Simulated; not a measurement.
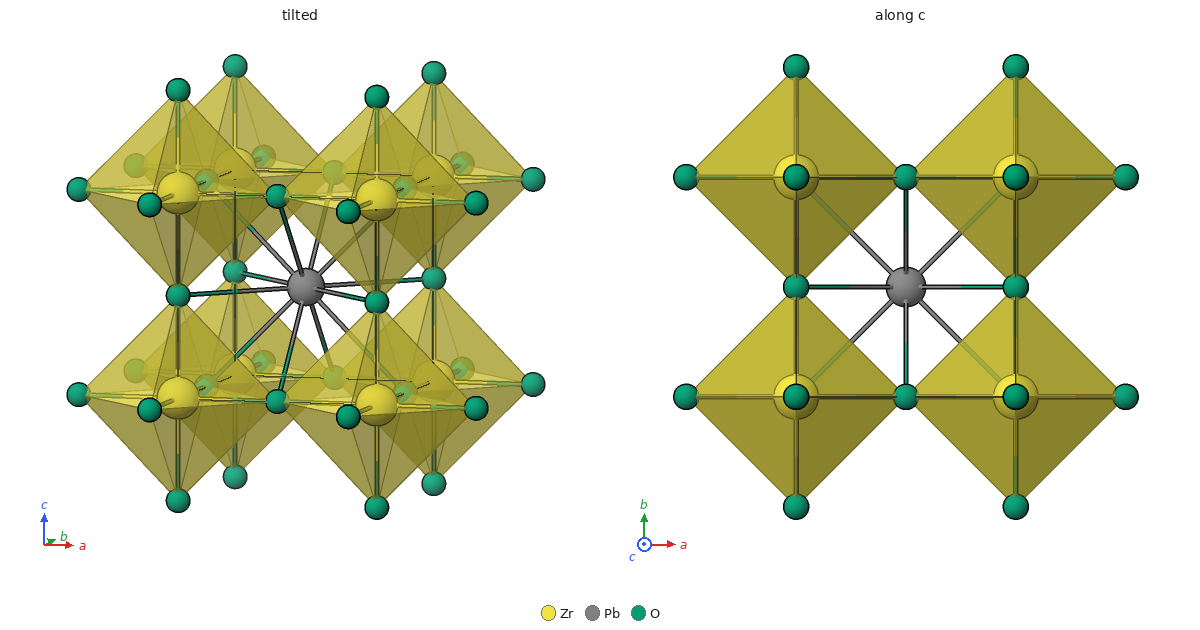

Crystal structure, polyhedral style, seen slightly off an axis and along the c axis. Thin lines show the conventional unit cell, with boundary atoms drawn in all their periodic places. A few atoms beyond the faces are included.

ZrPbO3, cubic perovskite, space group Pm-3m (No. 221), a = 4.160 Å, b = 4.160 Å, c = 4.160 Å, α = 90.00°, β = 90.00°, γ = 90.00°. The structure comes from a structure listed in the Materials Project. Earlier steps of the study, as a rule a relaxation of our own, may have changed the cell and positions, so they can lie some per cent off the listed ones. It was run through an electronic-structure code as a DFT input.

This one geometry was computed with an electronic-structure code (DFT, plane waves, PAW) at five levels of theory: PBE with spin-orbit coupling, PBE, PBE0, HSE06 and r2SCAN. It was relaxed beforehand with r2SCAN.

Question: Which level gives the highest pressure at this volume, and what does that say about its equilibrium volume?

Answer: Highest: PBE with spin-orbit coupling (3.1 GPa) and PBE (3.1 GPa), which points to the largest equilibrium volume. Lowest, with the smallest volume: PBE0 (-1.3 GPa) and HSE06 (-1.2 GPa). Levels within 0.5 GPa of each other can't be told apart.

Question: How does the band gap change with the level of theory?

Answer: PBE with spin-orbit coupling: a gap of 2.06 eV, indirect; PBE: a gap of 2.39 eV, indirect; r2SCAN: a gap of 2.85 eV, indirect; HSE06: a gap of 3.48 eV, direct; PBE0: a gap of 4.15 eV, direct.

Question: Collect the results in a table.

Answer:
| level | cutoff (eV) | k-mesh of the run's cell | gap (eV) | pressure (GPa) |
| --- | --- | --- | --- | --- |
| PBE with spin-orbit coupling | 420 | 6×6×6 | 2.06 | 3.1 |
| PBE | 420 | 6×6×6 | 2.39 | 3.1 |
| PBE0 | 420 | 4×4×4 | 4.15 | -1.3 |
| HSE06 | 420 | 4×4×4 | 3.48 | -1.2 |
| r2SCAN | 500 | 6×6×6 | 2.85 | 0.0 |

Gaps are taken on the k-mesh, the band path or extra points of each run.

Cost: 5 timed runs behind this (inputs of 5 atoms) took 1.4 to 28 s of wall time each (median 5.5 s), on 4 threads of Arm Neoverse V2. Of these: PBE band structure, 1.4 s; r2SCAN single point, 1.9 s; PBE0 single point, 28 s; HSE06 single point, 28 s. Launch command: `dft run input.yaml --threads 4 --pin off --max-ram 6451MiB --backend cpu --events-out ev --progress --plain --runs-dir out`. Each time covers all that its run computed. The hosts were shared with other jobs. The program was a development build.
